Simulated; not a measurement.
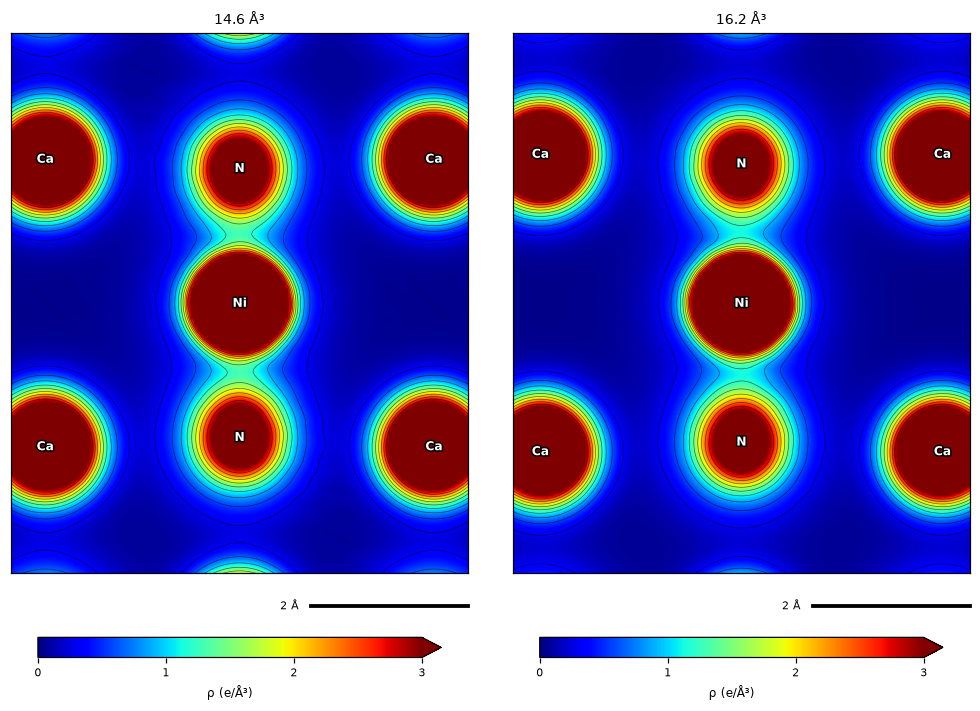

Ca2NiN2. The valence pseudo-density of cells scaled evenly to different volumes (given per atom above each panel), on the (001) plane of each (indices in the axes of the cell below), at one length scale and on one colour scale.

Spin-polarised.

Level of theory: Kohn-Sham DFT of a periodic cell, PBE, built-in PAW.

The largest cell:

```
Ni Ca N
1.0
    -3.61907    3.61907    0.00000
     1.80953   -1.80953    6.17750
     0.00000    3.61907    0.00000
Ni Ca N
1 2 2
Direct
  0.00000 0.00000 0.00000
  0.65319 0.30638 0.00000
  0.34681 0.69362 0.00000
  0.85669 0.71338 0.00000
  0.14331 0.28662 0.00000
```

| volume (Å³/atom) | Ni–N contact in the plane (Å) | ρ at its midpoint (e/Å³) | pressure (GPa) | largest moment (μB) | 
| --- | --- | --- | --- | --- |
| 14.63 | 1.712 | 1.308 | 7.5 | 0.92 | 
| 14.94 | 1.724 | ? | ? | ? | 
| 16.18 | 1.771 | 1.128 | −3.3 | 0.99 | 

Q: What values belong in the row with question marks?

A: Over the known rows ln ρ falls by 2.51 per Å of Ni–N distance (the line through the two), which gives 1.269 e/Å³ at 1.724 Å; the calculation gives 1.270 e/Å³. For the pressure, a straight line in volume between the neighbouring rows gives 5.3 GPa; the calculation gives 4.8, lower because pressure rises ever faster on compression. For the largest moment, a straight line in volume between the neighbouring rows gives 0.93 μB; the calculation gives 0.93.

Run times: 3 timed runs behind this (PBE single point; inputs of 5 atoms) took 23 to 30 s of wall time each, on 2 threads of Intel Xeon at 2.7 GHz. Launch command: `dft run input.yaml --threads 2 --pin off --max-ram 5120MiB --backend cpu --events-out ev --progress --plain --runs-dir out`. The hosts were shared with other jobs. The program was a development build.
